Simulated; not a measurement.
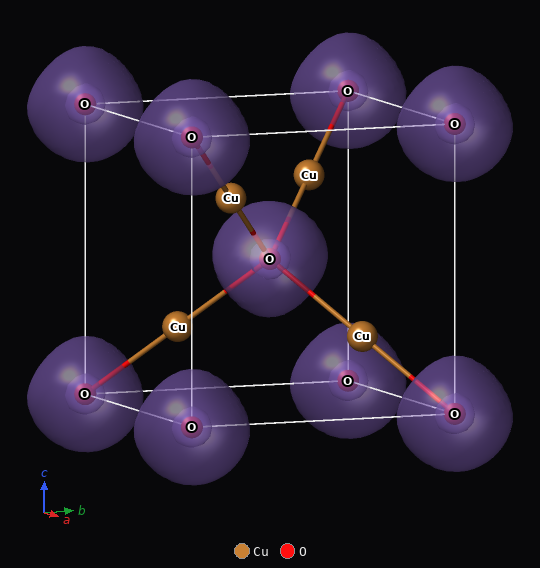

Figure. Cu2O. Isosurface of the electron localisation function at 0.6 (purple), seen slightly off an axis. Core shells and regions of very low density are left out. Sticks mark near contacts.

Space group P4₂/nnm; changed on purpose from its base cell (strain along c alone, the other axes held, atoms relaxed: +3.0 %); computed pressure about −4 GPa in this cell; computed without spin polarisation.

Theory: DFT PBEsol, scalar-relativistic, plane waves, PAW.

The calculation's input:

```
crystal:
  lattice:
    - [4.2223527947, 0.0, 0.0]
    - [0.0, 4.2223527947, 0.0]
    - [0.0, 0.0, 4.3490233786]
  atoms:
    - { symbol: Cu, position: [0.25, 0.25, 0.25] }
    - { symbol: Cu, position: [0.25, 0.75, 0.75] }
    - { symbol: Cu, position: [0.75, 0.75, 0.25] }
    - { symbol: Cu, position: [0.75, 0.25, 0.75] }
    - { symbol: O, position: [0.0, 0.0, 0.0] }
    - { symbol: O, position: [0.5, 0.5, 0.5] }
basis:
  ecutwfc: 420
kpoints:
  mp_grid: { grid: [8, 8, 8] }
hamiltonian:
  xc: pbesol
scf:
  occupations: { method: gaussian, width: 0.02 }
output:
  forces: true
  stress: true
  eigenvalues: true
  write_density: true
  write_potential: true
  elf: true
  volumetric_format: npy
```

Command:

```sh
dft run input.yaml --threads 1 --pin off --max-ram 2560MiB --backend cpu --events-out ev --progress --plain --runs-dir out
```

Below, planes, directions and counts refer to the conventional cell (a = 4.22 Å, b = 4.22 Å, c = 4.35 Å, α = 90.00°, β = 90.00°, γ = 90.00°).

Question: Identify the bonds, lone pairs and shells in this picture.

Answer: At this value the surface marks out two regions wrapped around O (the valence shell of each), counted in one cell of 6 atoms. Any copies at cell faces, edges or corners count once.

Values along some short contacts:
Cu–O (1.85 Å): the ELF peaks at about 0.85 in the valence shell of O, 0.6 Å from its nucleus, and is about 0.25 at the midpoint (no shared electron pair shows on this line).

Timing: the PBEsol single point behind this (6 atoms in its input) took 25 s of wall time on one thread of Arm Neoverse V2, with a peak memory of 0.46 GiB. The host was shared, and the program was a development build.
